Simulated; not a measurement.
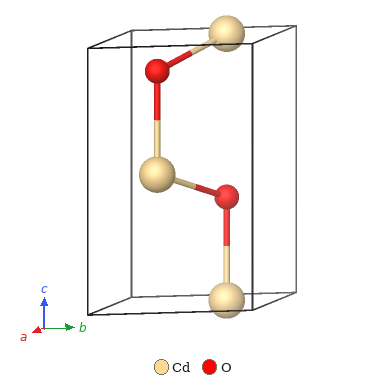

System: CdO, space group P6_3mc (No. 186). The picture shows the conventional cell.

Starting cell:
```yaml
crystal:
  lattice:
    - [3.64389, 0.00000, 0.00000]
    - [-1.82195, 3.15571, 0.00000]
    - [0.00000, 0.00000, 5.72849]
  atoms:
    - { symbol: Cd, position: [0.33333, 0.66667, 0.99866] }
    - { symbol: Cd, position: [0.66667, 0.33333, 0.49866] }
    - { symbol: O, position: [0.33333, 0.66667, 0.38624] }
    - { symbol: O, position: [0.66667, 0.33333, 0.88624] }
```

Computed with an electronic-structure code: all-electron LAPW DFT, no spin polarisation; energies at scaled volumes of the given cell, shape and fractions fixed, counted from the fit's minimum, third-order Birch-Murnaghan fit. Level: LDA.

k mesh 8×8×5; occupations Fermi–Dirac; smearing width 0.05 eV; potentials all electron LAPW, scalar relativistic; program settings basis error eV/atom 0.002.

Predict the energy and pressure against volume. The volume takes the values 15.48, 15.81, 16.14, 16.47, 16.80, 17.13, 17.46 Å³/atom.

A third-order Birch–Murnaghan fit gives V0 = 15.51 Å³/atom, B0 = 119 GPa and B′ = 4.7. The energy rises from 0.01 meV/atom at volume 15.48 Å³/atom to 72.53 meV/atom at 17.46 Å³/atom. The pressure falls from 0.20 GPa at volume 15.48 Å³/atom to −10.65 GPa at 17.46 Å³/atom, and changes sign near 15.51 Å³/atom.

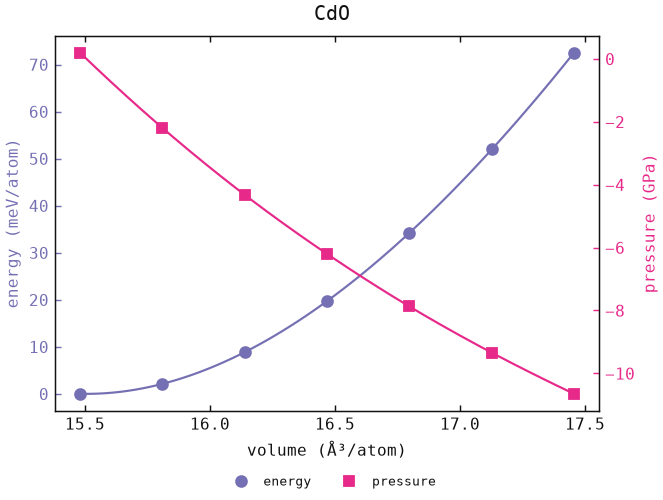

Keep in mind: the fit and the printed pressures may not fully agree, or the minimum may lie near the end of the range; the atomic fractions, and in a volume scan the shape, are frozen while scaling, which makes layered, chain and framework solids too stiff.

The LDA equation of state behind this (4 atoms in its input) took 3.8 min on 2 threads of Arm Neoverse V1. The host was shared with other jobs. The program was a development build.
